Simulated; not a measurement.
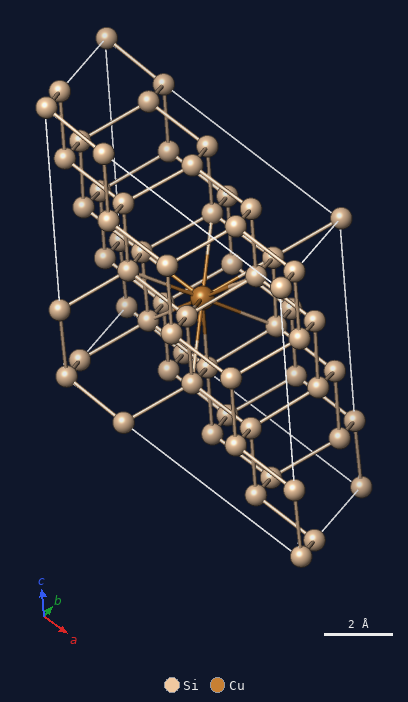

*The starting structure (ball-and-stick view of the cell of the calculation, seen slightly off an axis).*

Near neighbours in the crystal (not all of them lie inside the picture): Si has 4 Si at 2.35 to 2.36 Å; Si has 1 Cu at 2.43 to 2.76 Å and 4 Si at 2.35 to 2.40 Å; Cu has 10 Si at 2.43 to 2.76 Å.

**Nudged elastic band of CuSi32 (charge +1) (part 1 of 3)**

CuSi32 (defect cell, 33 atoms in the cell, total charge +1), computed with DFT PBE, scalar-relativistic, plane waves, PAW, no spin polarisation.

The structure derives from a Materials Project entry. It belongs to a series of runs on one base structure; here: climbing-image band for the jump of Cu by 2.34 A.

## Log
```
Warning: neb: disabling space-group detection — the band's intermediate images generally break the endpoint symmetry, so no spatial operation reduces the k-mesh or symmetrises the density, except that a semilocal band can use its path's symmetry ahead of convergence; time reversal is kept, so that k and −k are solved as one point where they differ and the mesh holds both, and exact exchange and, on two spinor components, a DFT+U term hold to it where the run has them: on two components no moment then forms, and a state that bears one, which a typed moment (crystal.atoms[].spin; refused beside efield: under a hybrid functional) reaches, can lie lower, under hf by electronvolts; crystal.symmetry.detect: false (a key that needs symmetry detection or time reversal refuses this as the deck is read) with time_reversal: false beside it drops time reversal too
Engine: dft, x86_64-unknown-linux-gnu
Pseudopotentials: kind: paw
Pseudopotential: Si, paw, valence charge 4, recommended cutoff 420 eV (normal), Si.paw
Pseudopotential: Cu, paw, valence charge 19, recommended cutoff 420 eV (normal), Cu.paw
Functional definition: PBE
  parameter kappa = 0.804
  parameter beta = 0.06672455060314922
  exchange = pbe_x(kappa = kappa, mu = beta*pi^2/3)
  correlation = pbe_c(beta = beta)
parallel-image band execution: 2 concurrent image workers
NEB image 0
Crystal: 33 atoms, lattice volume = 654.703 Å³
Basis set: ecut = 420 eV, 12839 PW (Γ), exchange–correlation on 128×128×128 points (8 copies of the dense FFT grid, shifted against one another)
Bands: 106, of which v1, the nominal top of the filled ones, is band 73 counted from 1 (72 counted from 0)
Symmetry: 1 space group operations
k-points: 4 of 8 (time reversal used)
Non-local potential: Si, projectors of the file, l = 0: 2, l = 1: 2, l = 2: 2
Non-local potential: Cu, projectors of the file, l = 0: 3, l = 1: 2, l = 2: 3, l = 3: 1
PAW form: soft (Blöchl's): semilocal exchange-correlation on the pseudo side does not see the compensation charge
PAW one-centre angular grid: Si, 110 points (default); XC on 64 Gauss nodes
PAW one-centre angular grid: Cu, 590 points (default); XC on 64 Gauss nodes
Initial density: superposition of atomic densities (neutral atoms scaled as one to the charged cell's electrons: chi_scale 0, normalization atom), corrected by the library's trained network
Initial wavefunctions: pseudopotential atomic-orbital guess
Functional: x = pbe(κ = 0.804, μ = 0.2195149727645171), c = pbe(β = 0.06672455060314922)
SCF iter   1: F=—  HF=-26977.399224 eV  |F-HF|=—  |Δ(HF+E_count)|=         —  Δρ=2.70e-2  dr2=4.96e0  ethr=1.77e-3  ⟨swp⟩=6.0  Hψ=1897  notcnv=0  defer=65
preconditioner: auto → Resta (q_TF=auto, 2.125 Å⁻¹)  ε∞=5.6  [insulator: Δε(μ)=1.137 eV  Ē_g=7.913 eV  σ=0.020 eV  W_gap=1.00  n_scr=86 (ndim 8)  ℏωp=17.0 eV  f_vac=0.000  D(μ)=0.00/eV (n_scr^D=0)  ε∞_Penn≈5.6]
SCF iter   2: F=—  HF=-26977.224868 eV  |F-HF|=—  |Δ(HF+E_count)|=   1.74e-1  Δρ=3.19e-2  dr2=4.16e0  ethr=1.77e-3  ⟨swp⟩=4.0  Hψ=900  notcnv=0  defer=101
SCF iter   3: F=—  HF=-26976.483218 eV  |F-HF|=—  |Δ(HF+E_count)|=   7.42e-1  Δρ=1.78e-3  dr2=9.05e-2  ethr=1.77e-3  ⟨swp⟩=2.0  Hψ=805  notcnv=0  defer=100
SCF iter   4: F=—  HF=-26976.530285 eV  |F-HF|=—  |Δ(HF+E_count)|=   4.71e-2  Δρ=1.13e-2  dr2=6.90e-1  ethr=6.20e-5  ⟨swp⟩=4.2  Hψ=674  notcnv=0  defer=107
SCF iter   5: F=—  HF=-26976.448213 eV  |F-HF|=—  |Δ(HF+E_count)|=   8.21e-2  Δρ=2.00e-3  dr2=1.82e-2  ethr=6.20e-5  ⟨swp⟩=3.0  Hψ=827  notcnv=0  defer=107
SCF iter   6: F=—  HF=-26976.450711 eV  |F-HF|=—  |Δ(HF+E_count)|=   2.50e-3  Δρ=5.56e-4  dr2=1.33e-3  ethr=1.25e-5  ⟨swp⟩=2.0  Hψ=506  notcnv=0  defer=107
SCF iter   7: F=—  HF=-26976.450537 eV  |F-HF|=—  |Δ(HF+E_count)|=   1.74e-4  Δρ=2.23e-4  dr2=2.82e-4  ethr=9.13e-7  ⟨swp⟩=2.0  Hψ=439  notcnv=0  defer=107
SCF iter   8: F=—  HF=-26976.450503 eV  |F-HF|=—  |Δ(HF+E_count)|=   3.37e-5  Δρ=2.04e-5  dr2=3.22e-6  ethr=1.93e-7  ⟨swp⟩=2.0  Hψ=474  notcnv=0  defer=107
SCF iter   9: F=—  HF=-26976.450257 eV  |F-HF|=—  |Δ(HF+E_count)|=   2.47e-4  Δρ=1.53e-6  dr2=2.00e-8  ethr=6.85e-11  ⟨swp⟩=3.0  Hψ=1594  notcnv=0
SCF iter  10: F=-26976.450257 eV  HF=-26976.450257 eV  |F-HF|=9.39e-10  |Δ(HF+E_count)|=   1.90e-8  Δρ=3.61e-7  dr2=1.23e-9  ethr=1.37e-11  ⟨swp⟩=1.2  Hψ=1071  notcnv=0
SCF 1 converged in 10 iterations: F = -26976.450257 eV  dr2 = 1.23e-9
  greatest PAW one-centre occupation: 1.000 electrons in one spin orbital (limit 2), on the Cu atom at site 32 (counted from 0), in its partial waves of l = 0
NSCF: frozen V_eff on 4 k-points
NEB image 6
SCF iter   1: F=—  HF=-26977.399239 eV  |F-HF|=—  |Δ(HF+E_count)|=         —  Δρ=2.70e-2  dr2=4.96e0  ethr=1.77e-3  ⟨swp⟩=6.0  Hψ=1896  notcnv=0  defer=65
SCF iter   2: F=—  HF=-26977.224759 eV  |F-HF|=—  |Δ(HF+E_count)|=   1.74e-1  Δρ=3.19e-2  dr2=4.16e0  ethr=1.77e-3  ⟨swp⟩=4.0  Hψ=900  notcnv=0  defer=101
SCF iter   3: F=—  HF=-26976.483210 eV  |F-HF|=—  |Δ(HF+E_count)|=   7.42e-1  Δρ=1.78e-3  dr2=9.06e-2  ethr=1.77e-3  ⟨swp⟩=2.0  Hψ=805  notcnv=0  defer=100
SCF iter   4: F=—  HF=-26976.530267 eV  |F-HF|=—  |Δ(HF+E_count)|=   4.71e-2  Δρ=1.13e-2  dr2=6.89e-1  ethr=6.20e-5  ⟨swp⟩=4.2  Hψ=674  notcnv=0  defer=107
SCF iter   5: F=—  HF=-26976.448203 eV  |F-HF|=—  |Δ(HF+E_count)|=   8.21e-2  Δρ=2.00e-3  dr2=1.81e-2  ethr=6.20e-5  ⟨swp⟩=3.0  Hψ=827  notcnv=0  defer=107
SCF iter   6: F=—  HF=-26976.450730 eV  |F-HF|=—  |Δ(HF+E_count)|=   2.53e-3  Δρ=5.56e-4  dr2=1.33e-3  ethr=1.24e-5  ⟨swp⟩=2.0  Hψ=506  notcnv=0  defer=107
SCF iter   7: F=—  HF=-26976.450553 eV  |F-HF|=—  |Δ(HF+E_count)|=   1.77e-4  Δρ=2.21e-4  dr2=2.79e-4  ethr=9.12e-7  ⟨swp⟩=2.0  Hψ=439  notcnv=0  defer=107
SCF iter   8: F=—  HF=-26976.450506 eV  |F-HF|=—  |Δ(HF+E_count)|=   4.75e-5  Δρ=2.00e-5  dr2=3.10e-6  ethr=1.91e-7  ⟨swp⟩=2.0  Hψ=474  notcnv=0  defer=107
SCF iter   9: F=—  HF=-26976.450257 eV  |F-HF|=—  |Δ(HF+E_count)|=   2.49e-4  Δρ=1.56e-6  dr2=2.05e-8  ethr=6.85e-11  ⟨swp⟩=3.0  Hψ=1594  notcnv=0
SCF iter  10: F=-26976.450257 eV  HF=-26976.450257 eV  |F-HF|=9.20e-10  |Δ(HF+E_count)|=   1.90e-8  Δρ=3.59e-7  dr2=1.24e-9  ethr=1.40e-11  ⟨swp⟩=1.2  Hψ=1071  notcnv=0
SCF 2 converged in 10 iterations: F = -26976.450257 eV  dr2 = 1.24e-9
[... from here on the iterations of each SCF are left out, up to the last one ...]
NSCF: frozen V_eff on 4 k-points
NEB end point (image 0): max|allowed force component| = 1.036e-2 eV/Å (the criterion of neb.relax_end_points is 1.000e-2)
NEB end point (image 6): max|allowed force component| = 1.036e-2 eV/Å (the criterion of neb.relax_end_points is 1.000e-2)
NEB image 1
preconditioner: auto → Resta (q_TF=auto, 2.125 Å⁻¹)  ε∞=5.6  [insulator: Δε(μ)=1.131 eV  Ē_g=7.934 eV  σ=0.020 eV  W_gap=1.00  n_scr=86 (ndim 8)  ℏωp=17.0 eV  f_vac=0.000  D(μ)=0.00/eV (n_scr^D=0)  ε∞_Penn≈5.6]
SCF 3 converged in 10 iterations: F = -26976.349141 eV  dr2 = 9.42e-10
NEB image 2
preconditioner: auto → Resta (q_TF=auto, 2.125 Å⁻¹)  ε∞=5.6  [insulator: Δε(μ)=1.125 eV  Ē_g=7.965 eV  σ=0.020 eV  W_gap=1.00  n_scr=86 (ndim 8)  ℏωp=17.0 eV  f_vac=0.000  D(μ)=0.00/eV (n_scr^D=0)  ε∞_Penn≈5.6]
SCF 4 converged in 10 iterations: F = -26976.210649 eV  dr2 = 3.38e-8
NEB image 3
preconditioner: auto → Resta (q_TF=auto, 2.125 Å⁻¹)  ε∞=5.6  [insulator: Δε(μ)=1.128 eV  Ē_g=7.978 eV  σ=0.020 eV  W_gap=1.00  n_scr=86 (ndim 8)  ℏωp=17.0 eV  f_vac=0.000  D(μ)=0.00/eV (n_scr^D=0)  ε∞_Penn≈5.6]
SCF 5 converged in 10 iterations: F = -26976.138543 eV  dr2 = 3.42e-8
NEB image 4
SCF 6 converged in 10 iterations: F = -26976.210648 eV  dr2 = 3.40e-8
NEB image 5
SCF 7 converged in 10 iterations: F = -26976.349141 eV  dr2 = 9.69e-10
NEB iter   1: max|band force component| = 1.045e0 eV/Å  barrier→ = 0.3117 eV  barrier← = 0.3117 eV  Δτ_max = 0.0387 Å  (70 SCF iters)
NEB image 1
Initial density: handed on by an earlier stage of this run
Initial wavefunctions: those handed on with the density
preconditioner: auto → Resta (q_TF=auto, 2.125 Å⁻¹)  ε∞=5.8  [insulator: Δε(μ)=1.143 eV  Ē_g=7.756 eV  σ=0.020 eV  W_gap=1.00  n_scr=86 (ndim 8)  ℏωp=17.0 eV  f_vac=0.000  D(μ)=0.00/eV (n_scr^D=0)  ε∞_Penn≈5.8]
SCF 8 converged in 8 iterations: F = -26976.393897 eV  dr2 = 4.13e-9
NEB image 2
preconditioner: auto → Resta (q_TF=auto, 2.125 Å⁻¹)  ε∞=5.8  [insulator: Δε(μ)=1.121 eV  Ē_g=7.779 eV  σ=0.020 eV  W_gap=1.00  n_scr=86 (ndim 8)  ℏωp=17.0 eV  f_vac=0.000  D(μ)=0.00/eV (n_scr^D=0)  ε∞_Penn≈5.8]
SCF 9 converged in 8 iterations: F = -26976.330840 eV  dr2 = 7.97e-9
NEB image 3
preconditioner: auto → Resta (q_TF=auto, 2.125 Å⁻¹)  ε∞=5.8  [insulator: Δε(μ)=1.106 eV  Ē_g=7.789 eV  σ=0.020 eV  W_gap=1.00  n_scr=86 (ndim 8)  ℏωp=17.0 eV  f_vac=0.000  D(μ)=0.00/eV (n_scr^D=0)  ε∞_Penn≈5.8]
SCF 10 converged in 8 iterations: F = -26976.301976 eV  dr2 = 1.08e-8
NEB image 4
SCF 11 converged in 8 iterations: F = -26976.330840 eV  dr2 = 8.01e-9
NEB image 5
SCF 12 converged in 8 iterations: F = -26976.393897 eV  dr2 = 4.17e-9
NEB iter   2: max|band force component| = 4.027e-1 eV/Å  barrier→ = 0.1483 eV  barrier← = 0.1483 eV  CI = image 3  Δτ_max = 0.0250 Å  (40 SCF iters)
NEB image 1
preconditioner: auto → Resta (q_TF=auto, 2.125 Å⁻¹)  ε∞=5.8  [insulator: Δε(μ)=1.139 eV  Ē_g=7.750 eV  σ=0.020 eV  W_gap=1.00  n_scr=86 (ndim 8)  ℏωp=17.0 eV  f_vac=0.000  D(μ)=0.00/eV (n_scr^D=0)  ε∞_Penn≈5.8]
SCF 13 converged in 6 iterations: F = -26976.402401 eV  dr2 = 8.42e-9
NEB image 2
preconditioner: auto → Resta (q_TF=auto, 2.125 Å⁻¹)  ε∞=5.8  [insulator: Δε(μ)=1.107 eV  Ē_g=7.769 eV  σ=0.020 eV  W_gap=1.00  n_scr=86 (ndim 8)  ℏωp=17.0 eV  f_vac=0.000  D(μ)=0.00/eV (n_scr^D=0)  ε∞_Penn≈5.8]
SCF 14 converged in 7 iterations: F = -26976.351935 eV  dr2 = 9.39e-8
NEB image 3
preconditioner: auto → Resta (q_TF=auto, 2.125 Å⁻¹)  ε∞=5.8  [insulator: Δε(μ)=1.089 eV  Ē_g=7.776 eV  σ=0.020 eV  W_gap=1.00  n_scr=86 (ndim 8)  ℏωp=17.0 eV  f_vac=0.000  D(μ)=0.00/eV (n_scr^D=0)  ε∞_Penn≈5.8]
SCF 15 converged in 8 iterations: F = -26976.331234 eV  dr2 = 3.47e-9
NEB image 4
SCF 16 converged in 7 iterations: F = -26976.351935 eV  dr2 = 9.29e-8
NEB image 5
iter 1 solved again at ethr=2.52e-6 eV; its pass at ethr=3.10e-3 eV (dr2=3.67e-3 eV) is discarded
SCF iter   1: F=—  HF=-26976.403491 eV  |F-HF|=—  |Δ(HF+E_count)|=         —  Δρ=7.49e-4  dr2=4.36e-3  ethr=2.52e-6  ⟨swp⟩=5.8  Hψ=1832  notcnv=0
SCF iter   2: F=—  HF=-26976.402788 eV  |F-HF|=—  |Δ(HF+E_count)|=   7.03e-4  Δρ=3.83e-4  dr2=9.52e-4  ethr=2.52e-6  ⟨swp⟩=3.0  Hψ=666  notcnv=0
SCF iter   3: F=—  HF=-26976.402693 eV  |F-HF|=—  |Δ(HF+E_count)|=   9.46e-5  Δρ=2.53e-4  dr2=2.47e-4  ethr=6.52e-7  ⟨swp⟩=2.0  Hψ=716  notcnv=0
SCF iter   4: F=—  HF=-26976.402644 eV  |F-HF|=—  |Δ(HF+E_count)|=   4.93e-5  Δρ=4.26e-5  dr2=1.02e-5  ethr=1.69e-7  ⟨swp⟩=2.0  Hψ=716  notcnv=0
SCF iter   5: F=—  HF=-26976.402401 eV  |F-HF|=—  |Δ(HF+E_count)|=   2.43e-4  Δρ=6.74e-6  dr2=2.93e-7  ethr=7.00e-9  ⟨swp⟩=2.8  Hψ=688  notcnv=0
SCF iter   6: F=-26976.402401 eV  HF=-26976.402401 eV  |F-HF|=7.44e-9  |Δ(HF+E_count)|=   7.84e-8  Δρ=9.93e-7  dr2=8.41e-9  ethr=6.85e-11  ⟨swp⟩=4.8  Hψ=1296  notcnv=0
SCF 17 converged in 6 iterations: F = -26976.402401 eV  dr2 = 8.41e-9
NEB image 1
NSCF: frozen V_eff on 4 k-points
NEB image 2
NSCF: frozen V_eff on 4 k-points
NEB image 4
NSCF: frozen V_eff on 4 k-points
NEB image 5
NSCF: frozen V_eff on 4 k-points
NEB image 3
NSCF: frozen V_eff on 4 k-points
the band table was solved once a step of the walk had ended and its energy, with any forces and stress, was formed, with the checks that follow a solve (2013 applications of the Hamiltonian). They found nothing against the state; the energy, forces and stress were not computed again (output.eigenvalues in the input reference)
NEB iter   3: max|band force component| = 3.529e-2 eV/Å  barrier→ = 0.1190 eV  barrier← = 0.1190 eV  CI = image 3  Δτ_max = 0.0000 Å  (34 SCF iters)
```

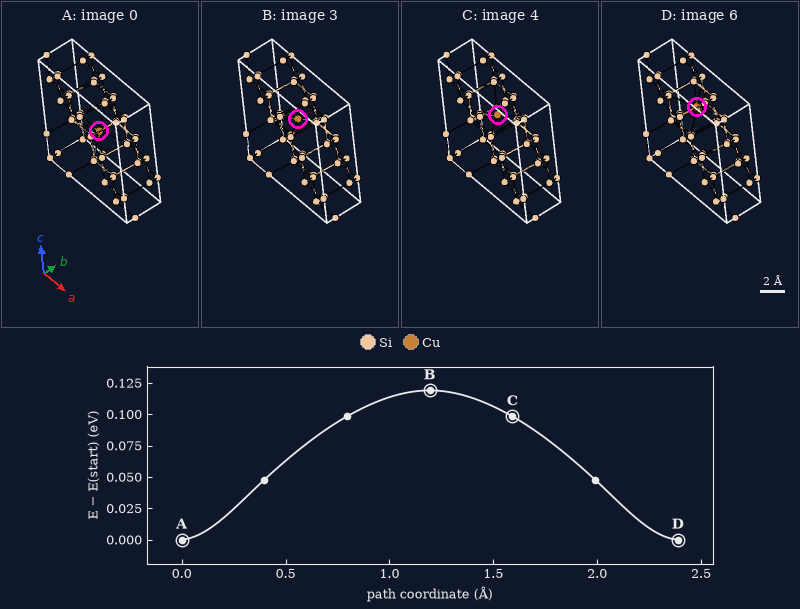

*Images of the last band (counted from 0; ball-and-stick, simulation cell, seen slightly off an axis), with the moving atom and its periodic copies ringed, above the energy along the path; the line is a cubic interpolation that uses the forces.*

The highest image is number 3, 0.119 eV above the start and 0.119 eV above the end (the climbing image); start and end have the same energy. The path is 2.39 Å long, and Cu33 moves most (2.34 Å). The band converged in 3 iterations.

```
SCF converged after 8 iterations
Free energy (F): -26976.331234 eV
Harris-Foulkes:  -26976.331234 eV  (|F-HF|=1.60e-10)
Internal energy: -26976.331234 eV  (E = F + TS)
E sigma→0 (E₀):  -26976.331234 eV
Fermi energy:    6.355650 eV
--- Per-component energies (eV) ---
  E_band       = -408.524697
  E_kinetic    = 1578.723625
  E_local      = -8748.722816  (includes V_loc(G=0)·N_el)
  E_nonlocal   = 1216.902334
  E_hartree    = 3837.904436
  E_xc         = -1845.281793
  E_vxc        = -1598.130018  (∫ρ·V_xc dr)
  E_paw        = -18072.530127  (= ΣΔE_a)
  E_vpaw       = -533.112148  (= ΣTr[D̂ρ^β])
  E_aug_tail   = 0.000533  (compensation charges beyond the density's cutoff)
  E_ewald      = -4943.327427
  E_smearing   = -0.000000  (= −TS)
  E_closure    = -0.000000  (closes the sum)
  E_deformation_potential = 12.708737  (in the stress; not in F)
  Σ components = -26976.331234   (vs F -26976.331234, Δ=0.00e0)
--- Forces (eV/Å), atoms counted from 1 ---
  atom   1  Si     0.00104397     0.00584660    -0.00583800
  atom   2  Si     0.00175046    -0.00350598     0.00352406
  atom   3  Si     0.03276811     0.00257026    -0.00399126
  atom   4  Si    -0.00428469    -0.00299721    -0.00372496
  atom   5  Si    -0.00074131     0.00073438    -0.00082534
  atom   6  Si    -0.00378654     0.00432943     0.00294032
  atom   7  Si    -0.00593738    -0.00108657    -0.00585007
  atom   8  Si     0.00302605     0.00374299    -0.00425847
  atom   9  Si    -0.00330268     0.00260595     0.03205877
  atom  10  Si     0.00359607    -0.00182429     0.00350108
  atom  11  Si     0.00295129     0.00431422    -0.00371282
  atom  12  Si    -0.00377370    -0.03464719    -0.00450447
  atom  13  Si     0.00363919    -0.00353030     0.00150890
  atom  14  Si    -0.00433286     0.00381910     0.00298045
  atom  15  Si    -0.00372088    -0.00303219    -0.00422227
  atom  16  Si    -0.00590896     0.00582734     0.00102715
  atom  17  Si     0.00378281     0.00294458     0.00431513
  atom  18  Si     0.00429677    -0.00375100    -0.00297714
  atom  19  Si     0.00297461     0.03175364     0.00265972
  atom  20  Si    -0.00304246    -0.00425774     0.00371905
  atom  21  Si     0.00591527    -0.00587071    -0.00109059
  atom  22  Si    -0.00363588     0.00151313    -0.00351280
  atom  23  Si    -0.00296581    -0.00369371     0.00430208
  atom  24  Si     0.00588199     0.00102813     0.00582724
  atom  25  Si    -0.00357690     0.00353194    -0.00177290
  atom  26  Si     0.00374205    -0.00423119    -0.00303881
  atom  27  Si     0.00433924     0.00295899     0.00381903
  atom  28  Si    -0.03322635    -0.00416852     0.00282257
  atom  29  Si     0.00354783    -0.00457635    -0.03449501
  atom  30  Si    -0.00179796     0.00355662    -0.00348248
  atom  31  Si    -0.00103921    -0.00586294     0.00584998
  atom  32  Si     0.00073979    -0.00080976     0.00075132
  atom  33  Cu     0.00107815     0.00676813     0.00569008
  max |Σ_I F_I| component: 4.68e-7 eV/Å
--- Band table (eV) ---
```

Cost: a run of the PBE path search behind this (33 atoms in its input) needed 3.2 min of wall time on 4 threads of Intel Xeon Platinum 8175M (Skylake/Cascade Lake), with a peak memory of 2.4 GiB. Command: `dft run input.yaml --threads 4 --pin off --max-ram 8192MiB --backend cpu --events-out ev --progress --plain --runs-dir out`. The host was shared, so the time is rough. The program was a development build.
